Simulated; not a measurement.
System: Ta₂N, space group P-3m1 (No. 164).

Structure:
```
CELL_PARAMETERS angstrom
-3.07862 0.00000 0.00000
-1.53931 -2.66616 0.00000
0.00000 0.00000 9.64651
ATOMIC_POSITIONS crystal
Ta 0.66667 0.66667 0.12313
Ta 0.66667 0.66667 0.62313
Ta 0.33333 0.33333 0.87687
Ta 0.33333 0.33333 0.37687
N 0.00000 0.00000 0.25000
N 0.00000 0.00000 0.75000
```

Method: rigid opening of a crystal across a plane by lengthening cell vector c along the normal, one cut a cell, unrelaxed, by plane-wave density functional theory with PAW datasets, free energies less that of the undisturbed cell; scalar-relativistic. Level: PBEsol, no spin polarisation.

- wave cutoff: 420 eV
- k mesh: 17×17×5
- occupations: Gaussian
- smearing width: 0.15 eV
- k shift: (0, 0, 0) (mesh steps)
- start: relaxed
- height of the cut: 0 (fraction of cell vector c)

What does the calculation give for the separation energy and traction against opening? The opening takes the values −0.30, −0.15, 0.00, 0.25, 0.50, 0.75, 1.00, 1.50, 2.00, 3.00, 4.50, 6.00 Å.

The energy levels off at about 6430 mJ/m², the work of separating the two rigid halves, or 3220 mJ/m² for each new face on average. The energy rises on both sides of the starting structure, which is therefore the lowest of these points. The separation energy is 946.5 mJ/m² at opening −0.30 Å and 6431.2 mJ/m² at 6.00 Å; the lowest computed point is at opening 0.00 Å (0.0 mJ/m²), in a single well. The traction goes from −72 GPa at opening −0.30 Å to 0 GPa at 6.00 Å, not monotonically, with a high of 41 GPa at 0.75 Å.

| opening (Å) | separation energy (mJ/m²) | traction (GPa) |
| --- | --- | --- |
| −0.30 | 946.5 | −72 |
| −0.15 | 206.6 | −29 |
| 0.00 | 0.0 | 0 |
| 0.25 | 401.4 | 28 |
| 0.50 | 1285.5 | 40 |
| 0.75 | 2320.5 | 41 |
| 1.00 | 3311.3 | 37 |
| 1.50 | 4841.3 | 24 |
| 2.00 | 5725.2 | 12 |
| 3.00 | 6320.0 | 2 |
| 4.50 | 6426.4 | 0 |
| 6.00 | 6431.2 | 0 |

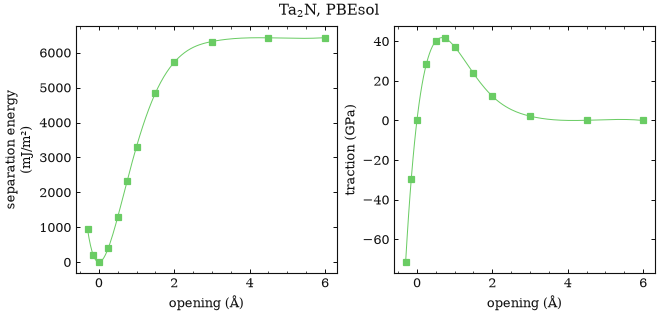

Run times: 12 of the runs behind this (PBEsol single point; inputs of 6 atoms) needed 8.4 to 25 s of wall time each (median 12 s), on 2 threads of Arm Neoverse V2. Launch command: `dft run input.yaml --threads 2 --pin off --max-ram 5120MiB --backend cpu --events-out ev --progress --plain --runs-dir out`. The hosts were shared, and the program was a development build.
